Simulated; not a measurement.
## Run report: Zr$_{8}$NO$_{16}$, geometry relaxation (part 4 of 4)

The same run, continued: Zr$_{8}$NO$_{16}$ (defect cell, 25 atoms in the cell); DFT PBE, scalar-relativistic, plane waves, PAW, spin-polarised; cutoff 420 eV, 2×2×2 k-mesh, Gaussian smearing of 0.01 eV, collinear spins. The structure derives from a Materials Project entry. It belongs to a series of runs on one base structure; here: N interstitial, charge +0, atoms relaxed at the host's cell.

## Trajectory as extended XYZ, continued
```
25
Lattice="7.2420 0.0000 0.0000 0.0000 7.2420 0.0000 -3.6210 -3.6210 5.2824" Properties=species:S:1:pos:R:3:forces:R:3 step=9 energy=-42970.22886
Zr    0.0372    3.5778   -0.0211    0.0450   0.2799   0.0268
Zr    0.0882   -0.1308    0.0688    0.2974   0.0322  -0.6018
Zr    3.6928    3.6291    0.1070    0.4942   0.0676   0.0274
Zr    3.6246    0.0664   -0.1146    0.4305   0.0509   0.3595
Zr    2.0027    1.7620    2.6280    0.5193  -0.0449  -0.2458
Zr    1.8497   -1.7744    2.7514    0.0016  -0.1191  -0.0305
Zr   -1.8722    1.8562    2.8633    0.0597  -0.1265   0.0169
Zr   -1.6982   -1.8284    2.5440    0.0793   0.1413  -0.2023
O     0.0343    2.2540    1.8925   -0.3609  -1.4322   0.0226
O     0.1314    5.3482    1.5217    0.2291  -0.1815   0.1196
O     3.7590    1.7040    1.5287   -0.0319   0.0630   0.0674
O     3.6053    5.1493    1.8388   -0.0426  -0.0928   0.2608
O    -0.2673    1.7517    4.4245   -0.1289   0.0247   0.2181
O     0.0431   -1.7250    4.1617   -0.1957  -0.1098   0.0390
O     3.6411    1.8059    4.1591   -0.2137   0.1541  -0.0347
O     3.2868   -1.9158    4.5753   -0.0473  -0.2166   0.1161
O     1.8616    0.0517    3.7831   -0.0964   0.1980  -0.1409
O     1.6500    3.5241    3.5707    0.0120   0.1870  -0.0270
O    -2.1517   -0.1377    3.5835   -0.2450   0.0425   0.1316
O    -1.7867    3.7264    3.8321   -0.5620  -0.0480  -0.1012
O     1.8693    3.4230    0.9173    0.0363  -0.3669  -0.0051
O     1.9437   -0.0625    1.1338   -0.0689   0.1293  -0.0893
O     5.4706    3.6511    1.1381   -0.0819  -0.1869  -0.2512
O     5.3835   -0.4520    0.8378   -0.1490  -0.0669  -0.1767
N    -0.2590    0.8437    1.9567    0.0196   1.6230   0.5002
25
Lattice="7.2420 0.0000 0.0000 0.0000 7.2420 0.0000 -3.6210 -3.6210 5.2824" Properties=species:S:1:pos:R:3:forces:R:3 step=10 energy=-42970.47334
Zr    0.0578    3.5701   -0.0241    0.1265   0.3976   0.1363
Zr    0.1208   -0.1350    0.0604    0.0222   0.4722   0.2334
Zr    3.7401    3.6259    0.1142    0.3707   0.1888  -0.0754
Zr    3.6453    0.0896   -0.1248    0.3841  -0.2776   0.2835
Zr    2.0478    1.7552    2.5800    0.1640   0.2246  -0.3480
Zr    1.8710   -1.7579    2.7745   -0.0700  -0.1060   0.0752
Zr   -1.8901    1.8833    2.9274    0.3671  -0.1964  -0.3715
Zr   -1.6617   -1.8095    2.4897   -0.1018  -0.0229   0.1186
O     0.0156    2.2825    1.9695    0.0000  -0.8475  -0.0345
O     0.1934    5.3514    1.5108    0.1745  -0.1657  -0.1003
O     3.8138    1.7157    1.5034    0.0588  -0.1209   0.0277
O     3.6027    5.0648    1.9001    0.1271  -0.0325   0.0617
O    -0.3643    1.7600    4.4962   -0.1508   0.0076   0.2145
O     0.0374   -1.7370    4.1479   -0.1381   0.2015  -0.1450
O     3.6222    1.8094    4.1445   -0.2302   0.1384   0.1283
O     3.2119   -1.9040    4.6418   -0.1482  -0.4493   0.0471
O     1.8216    0.0928    3.7782   -0.1062  -0.0522   0.0929
O     1.6316    3.5098    3.5079   -0.0671   0.4006   0.1952
O    -2.2055   -0.1552    3.5414   -0.2691   0.0328  -0.0346
O    -1.8554    3.7693    3.8654   -0.2383   0.0866  -0.1842
O     1.8933    3.3355    0.8496   -0.1575  -0.5583   0.0689
O     1.9683   -0.0363    1.1543    0.0466   0.0572  -0.1369
O     5.5075    3.6528    1.1404   -0.0567   0.0376  -0.1385
O     5.3946   -0.5570    0.7517   -0.2197   0.0586   0.0830
N    -0.2799    0.9214    1.9818    0.1095   0.5260  -0.1972
25
Lattice="7.2420 0.0000 0.0000 0.0000 7.2420 0.0000 -3.6210 -3.6210 5.2824" Properties=species:S:1:pos:R:3:forces:R:3 step=11 energy=-42970.75818
Zr    0.0787    3.5958   -0.0279    0.0935   0.2829   0.0549
Zr    0.1565   -0.0972    0.0776   -0.0657   0.1738   0.0776
Zr    3.7860    3.6490    0.1243    0.3033   0.0019   0.0044
Zr    3.6783    0.1114   -0.1329    0.3038  -0.0094   0.0311
Zr    2.1134    1.8017    2.5406    0.1683   0.2119  -0.1529
Zr    1.8834   -1.7096    2.7997   -0.1262   0.0302   0.1948
Zr   -1.8704    1.8976    2.9465   -0.1410  -0.1418  -0.1740
Zr   -1.6376   -1.8035    2.4794    0.0053  -0.0091   0.0876
O     0.0331    2.1943    2.0193    0.2046  -0.4558  -0.1377
O     0.2594    5.3235    1.4814    0.0961  -0.0666  -0.1223
O     3.8961    1.7084    1.4736   -0.0021  -0.0108  -0.0351
O     3.5938    4.9733    1.9532    0.0681  -0.0738  -0.1103
O    -0.4651    1.7675    4.5785   -0.1305  -0.0503   0.1125
O     0.0166   -1.6943    4.1127   -0.0779   0.1544  -0.0566
O     3.6101    1.8638    4.1345   -0.0605   0.0956   0.1238
O     3.1226   -1.8970    4.6930   -0.0726  -0.2822   0.0220
O     1.7846    0.1595    3.7913   -0.0693  -0.0521   0.1146
O     1.5680    3.5434    3.4676   -0.1047   0.1546   0.1399
O    -2.3331   -0.1626    3.4754   -0.1761   0.0870   0.0520
O    -1.8754    3.8104    3.8744    0.0319   0.0636  -0.0972
O     1.9101    3.1536    0.7682   -0.1259  -0.2382   0.0801
O     2.0062    0.0046    1.1745   -0.0863  -0.0108   0.0088
O     5.5566    3.6641    1.1570   -0.0536   0.0047  -0.0124
O     5.3921   -0.6260    0.7192   -0.1599   0.0563  -0.0211
N    -0.3242    0.8658    2.0013    0.1754   0.0799  -0.1855
25
Lattice="7.2420 0.0000 0.0000 0.0000 7.2420 0.0000 -3.6210 -3.6210 5.2824" Properties=species:S:1:pos:R:3:forces:R:3 step=12 energy=-42970.92058
Zr    0.0910    3.6283   -0.0314    0.1012   0.1736   0.0402
Zr    0.1884   -0.0636    0.0921   -0.0875  -0.0757   0.1159
Zr    3.8257    3.6810    0.1422    0.0960   0.0119   0.0092
Zr    3.6929    0.1369   -0.1584    0.1011  -0.0402  -0.0687
Zr    2.1725    1.8573    2.5235   -0.0976   0.0466  -0.0398
Zr    1.8892   -1.6610    2.8207   -0.1004   0.0661   0.0511
Zr   -1.8691    1.9125    2.9280    0.3261   0.0671  -0.0320
Zr   -1.6198   -1.7796    2.4789    0.0706   0.0033   0.0044
O     0.0926    2.0038    2.0312   -0.1266  -0.3998   0.0001
O     0.3049    5.3009    1.4506   -0.0253   0.0321  -0.1001
O     3.9374    1.7185    1.4300    0.0294  -0.0291  -0.0452
O     3.5834    4.9120    1.9738    0.0716  -0.0713   0.0001
O    -0.5422    1.7639    4.6146   -0.0577   0.0123   0.0397
O     0.0091   -1.6286    4.0810   -0.0514   0.0522   0.0224
O     3.6221    1.9322    4.1193    0.0194   0.0585   0.0872
O     3.0740   -1.9005    4.7183   -0.0639  -0.1075  -0.0251
O     1.7858    0.2195    3.8285    0.0012   0.0166   0.0610
O     1.4816    3.5747    3.4425   -0.0176  -0.0270  -0.0169
O    -2.4488   -0.1605    3.4367   -0.1422   0.0756   0.0309
O    -1.8463    3.8469    3.8802    0.0446   0.0140  -0.0173
O     1.9141    3.0846    0.7335   -0.1487  -0.0091   0.0100
O     2.0213    0.0305    1.2086   -0.0743   0.0479   0.0902
O     5.6036    3.6461    1.2106   -0.0130  -0.0712  -0.0022
O     5.3704   -0.6816    0.6860   -0.0607   0.0066  -0.1040
N    -0.3940    0.7234    2.0414    0.2050   0.1443  -0.1113
25
Lattice="7.2420 0.0000 0.0000 0.0000 7.2420 0.0000 -3.6210 -3.6210 5.2824" Properties=species:S:1:pos:R:3:forces:R:3 step=13 energy=-42970.95720
Zr    0.1031    3.6719   -0.0362   -0.0721  -0.1297  -0.3167
Zr    0.2115   -0.0525    0.1069   -0.1303   0.2692   0.0638
Zr    3.8587    3.7112    0.1698    0.0079  -0.2103   0.0984
Zr    3.7056    0.1545   -0.1940    0.0135   0.2156   0.2534
Zr    2.2137    1.9004    2.5042    0.1297  -0.1489  -0.0132
Zr    1.8807   -1.6095    2.8356    0.2631   0.0060   0.0952
Zr   -1.8186    1.9406    2.9232   -0.3150  -0.0235  -0.2363
Zr   -1.5971   -1.7522    2.4707   -0.2950   0.1723   0.1137
O     0.1459    1.8159    2.0436   -0.4283  -0.3220   0.0564
O     0.3317    5.3001    1.4078    0.0427   0.0581   0.0766
O     3.9883    1.7217    1.3937   -0.0972   0.0360   0.0180
O     3.5789    4.8400    2.0155   -0.0487   0.0423  -0.0346
O    -0.6071    1.7657    4.6596   -0.0153  -0.0018  -0.1329
O    -0.0058   -1.5667    4.0623    0.1293   0.0005  -0.1282
O     3.6494    1.9985    4.1007    0.0573   0.0021  -0.0991
O     3.0165   -1.9088    4.7385    0.0352  -0.0302  -0.0398
O     1.7871    0.2813    3.8743   -0.0100  -0.0275   0.0465
O     1.3962    3.5905    3.3944   -0.0490   0.0467  -0.0235
O    -2.5669   -0.1460    3.3924    0.1900  -0.1652  -0.0632
O    -1.8101    3.8869    3.8965    0.0457   0.0050  -0.0161
O     1.8984    3.0399    0.7035   -0.0068   0.1383   0.0156
O     2.0264    0.0647    1.2559    0.0981  -0.2211  -0.0316
O     5.6502    3.6153    1.2613    0.1082   0.0809   0.1229
O     5.3474   -0.7534    0.6208    0.0540  -0.0917   0.1458
N    -0.4443    0.5879    2.0816    0.2925   0.2966   0.0288
25
Lattice="7.2420 0.0000 0.0000 0.0000 7.2420 0.0000 -3.6210 -3.6210 5.2824" Properties=species:S:1:pos:R:3:forces:R:3 step=14 energy=-42970.98489
Zr    0.0883    3.6871   -0.0662    0.0509   0.0374   0.0761
Zr    0.2048   -0.0416    0.1277    0.0539  -0.0374   0.0148
Zr    3.8533    3.7065    0.1730   -0.0257  -0.0126   0.0136
Zr    3.7008    0.1601   -0.1784   -0.0078   0.0057  -0.0721
Zr    2.1967    1.8970    2.5077    0.0244   0.0440  -0.0118
Zr    1.8994   -1.6192    2.8380   -0.0573  -0.0138  -0.0379
Zr   -1.8321    1.9586    2.9019    0.0795  -0.0804  -0.0303
Zr   -1.5944   -1.7396    2.4811   -0.0188  -0.0684   0.0363
O     0.1250    1.7816    2.0256    0.2293   0.2541  -0.0476
O     0.3338    5.3056    1.4084   -0.0029  -0.0273  -0.0368
O     3.9629    1.7375    1.3905   -0.0009  -0.0308   0.0122
O     3.5823    4.8408    1.9986    0.0133  -0.0088   0.0305
O    -0.6013    1.7607    4.6289    0.0592   0.0090   0.0229
O     0.0161   -1.5701    4.0582   -0.0060   0.0266   0.0494
O     3.6528    2.0154    4.0899   -0.0310   0.0496  -0.0325
O     3.0211   -1.9107    4.7216   -0.0065  -0.0156   0.0487
O     1.8052    0.2791    3.8903   -0.0563   0.0245  -0.0431
O     1.3800    3.5832    3.3912    0.0517  -0.0327  -0.0082
O    -2.5614   -0.1497    3.3788   -0.0771  -0.0005   0.0441
O    -1.8064    3.8976    3.9076   -0.0240  -0.0224   0.0371
O     1.8797    3.0588    0.7037    0.0515  -0.0496   0.0258
O     2.0465    0.0298    1.2655   -0.0404   0.0502  -0.0033
O     5.6626    3.6121    1.2795   -0.0655  -0.0033  -0.0648
O     5.3554   -0.7460    0.6353   -0.0424   0.0249  -0.0616
N    -0.4314    0.5630    2.1239   -0.1510  -0.1230   0.0392
25
Lattice="7.2420 0.0000 0.0000 0.0000 7.2420 0.0000 -3.6210 -3.6210 5.2824" Properties=species:S:1:pos:R:3:forces:R:3 step=15 energy=-42970.98847
Zr    0.0939    3.6796   -0.0498   -0.0604  -0.0366  -0.0460
Zr    0.2049   -0.0464    0.1216   -0.0227   0.0395  -0.0146
Zr    3.8519    3.7036    0.1710    0.0102   0.0112  -0.0328
Zr    3.7036    0.1600   -0.1894    0.0167  -0.0094   0.0514
Zr    2.2075    1.8945    2.5065   -0.0317  -0.0410   0.0250
Zr    1.8901   -1.6165    2.8347    0.0311   0.0112   0.0371
Zr   -1.8288    1.9450    2.9048   -0.0390   0.0813   0.0131
Zr   -1.6106   -1.7478    2.4825   -0.0049  -0.0092  -0.0364
O     0.1371    1.8169    2.0291   -0.0994   0.0031   0.0084
O     0.3279    5.2993    1.4101   -0.0065   0.0362   0.0233
O     3.9703    1.7208    1.3916    0.0183   0.0278   0.0106
O     3.5786    4.8420    2.0079    0.0108   0.0059  -0.0038
O    -0.5857    1.7641    4.6319   -0.0632  -0.0270  -0.0270
O     0.0089   -1.5693    4.0595   -0.0004  -0.0105  -0.0370
O     3.6494    2.0118    4.0891    0.0583  -0.0606   0.0088
O     3.0173   -1.9107    4.7346    0.0259   0.0246  -0.0119
O     1.7930    0.2801    3.8782    0.0459  -0.0329   0.0248
O     1.4008    3.5861    3.3948   -0.0393   0.0261   0.0084
O    -2.5643   -0.1549    3.3929    0.0812   0.0199  -0.0498
O    -1.8085    3.8874    3.9058    0.0062   0.0069  -0.0362
O     1.8932    3.0539    0.7074   -0.0361   0.0424  -0.0300
O     2.0370    0.0366    1.2580    0.0292  -0.0218  -0.0122
O     5.6470    3.6155    1.2664    0.0479  -0.0084   0.0504
O     5.3498   -0.7450    0.6370    0.0348  -0.0119   0.0520
N    -0.4246    0.5911    2.1060   -0.0131  -0.0665   0.0248
25
Lattice="7.2420 0.0000 0.0000 0.0000 7.2420 0.0000 -3.6210 -3.6210 5.2824" Properties=species:S:1:pos:R:3:forces:R:3 step=16 energy=-42970.99170
Zr    0.0922    3.6816   -0.0576   -0.0045  -0.0006   0.0036
Zr    0.2042   -0.0447    0.1246    0.0059  -0.0023  -0.0098
Zr    3.8504    3.7035    0.1701    0.0023  -0.0035   0.0001
Zr    3.7014    0.1590   -0.1832    0.0088   0.0034  -0.0020
Zr    2.2016    1.8941    2.5089    0.0040   0.0041  -0.0051
Zr    1.8930   -1.6195    2.8361    0.0018   0.0029   0.0037
Zr   -1.8306    1.9514    2.9028    0.0033  -0.0076  -0.0049
Zr   -1.6057   -1.7483    2.4805    0.0018   0.0080   0.0152
O     0.1306    1.8099    2.0262    0.0082  -0.0129   0.0006
O     0.3289    5.3030    1.4113   -0.0012  -0.0041  -0.0047
O     3.9662    1.7284    1.3927   -0.0066  -0.0037   0.0023
O     3.5810    4.8426    2.0044   -0.0077   0.0010   0.0021
O    -0.5923    1.7612    4.6305    0.0009   0.0116   0.0033
O     0.0114   -1.5709    4.0598    0.0013  -0.0057   0.0031
O     3.6524    2.0101    4.0909   -0.0054   0.0080  -0.0020
O     3.0239   -1.9097    4.7293   -0.0112   0.0000  -0.0062
O     1.7996    0.2772    3.8815   -0.0093  -0.0073  -0.0029
O     1.3946    3.5849    3.3962    0.0018   0.0017  -0.0074
O    -2.5583   -0.1519    3.3862   -0.0043  -0.0047   0.0048
O    -1.8082    3.8897    3.9050    0.0002  -0.0023   0.0084
O     1.8873    3.0579    0.7069    0.0154  -0.0002   0.0018
O     2.0399    0.0358    1.2588   -0.0031  -0.0086   0.0050
O     5.6517    3.6143    1.2695   -0.0009  -0.0011  -0.0117
O     5.3528   -0.7437    0.6370   -0.0040   0.0054  -0.0020
N    -0.4280    0.5819    2.1138    0.0022   0.0184   0.0046
25
Lattice="7.2420 0.0000 0.0000 0.0000 7.2420 0.0000 -3.6210 -3.6210 5.2824" Properties=species:S:1:pos:R:3:forces:R:3 step=17 energy=-42970.99170
Zr    0.0922    3.6816   -0.0576   -0.0045  -0.0006   0.0035
Zr    0.2042   -0.0447    0.1246    0.0058  -0.0023  -0.0098
Zr    3.8504    3.7035    0.1701    0.0023  -0.0035   0.0001
Zr    3.7014    0.1590   -0.1832    0.0088   0.0034  -0.0019
Zr    2.2016    1.8941    2.5089    0.0042   0.0041  -0.0051
Zr    1.8930   -1.6195    2.8361    0.0018   0.0028   0.0037
Zr   -1.8306    1.9514    2.9028    0.0032  -0.0076  -0.0049
Zr   -1.6057   -1.7483    2.4805    0.0018   0.0080   0.0152
O     0.1306    1.8099    2.0262    0.0083  -0.0127   0.0006
O     0.3289    5.3030    1.4113   -0.0012  -0.0041  -0.0047
O     3.9662    1.7284    1.3927   -0.0065  -0.0037   0.0023
O     3.5810    4.8426    2.0044   -0.0077   0.0010   0.0021
O    -0.5923    1.7612    4.6305    0.0009   0.0117   0.0033
O     0.0114   -1.5709    4.0598    0.0013  -0.0057   0.0031
O     3.6524    2.0101    4.0909   -0.0054   0.0080  -0.0020
O     3.0239   -1.9097    4.7293   -0.0112   0.0000  -0.0062
O     1.7996    0.2772    3.8815   -0.0093  -0.0073  -0.0029
O     1.3946    3.5849    3.3962    0.0018   0.0017  -0.0075
O    -2.5583   -0.1519    3.3862   -0.0043  -0.0047   0.0049
O    -1.8082    3.8897    3.9050    0.0002  -0.0023   0.0084
O     1.8873    3.0579    0.7069    0.0154  -0.0002   0.0018
O     2.0399    0.0358    1.2588   -0.0031  -0.0086   0.0050
O     5.6517    3.6143    1.2695   -0.0009  -0.0011  -0.0117
O     5.3528   -0.7437    0.6370   -0.0041   0.0053  -0.0020
N    -0.4280    0.5819    2.1138    0.0021   0.0184   0.0046
```

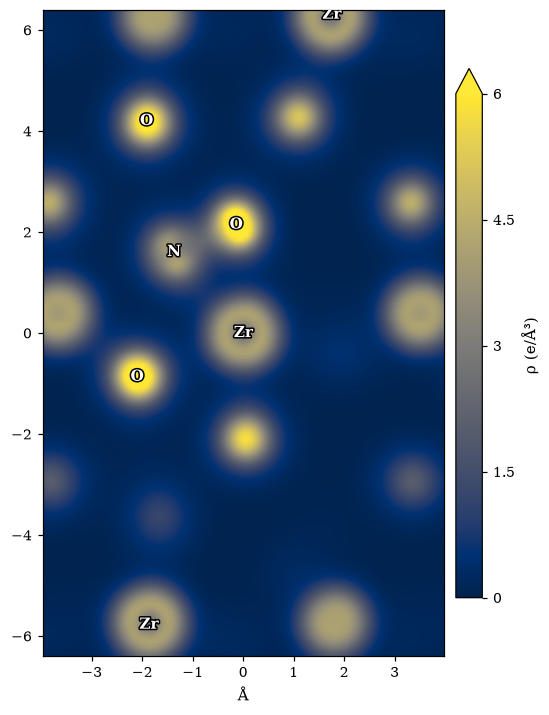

Valence charge density (pseudo) on the (101) plane of the calculation cell. The section cuts through Zr, O and N sites. N–O (1.35 Å): ρ is about 2.5 e/Å³ halfway. Zr–N (2.11 Å): ρ at the midpoint is about 0.73 e/Å³. Zr–O (2.15 Å): the density is about 0.56 e/Å³ at the midpoint. Zr–O (2.15 Å): ρ is about 0.56 e/Å³ halfway. Away from the nuclei the density in this plane falls to 0.03 e/Å³ at its lowest. In a PAW calculation such maps are meaningful between the atoms, not at the nuclei.

Cost: the PBE relaxation behind this (25 atoms in its input) took 1.9 min of wall time on 4 threads of Intel Xeon 6975P-C (Granite Rapids), with a peak memory of 1.4 GiB. The command was `dft run input.yaml --threads 4 --pin off --max-ram 10240MiB --backend cpu --events-out ev --progress --plain --runs-dir out`. The machine was shared, and the program was a development build.
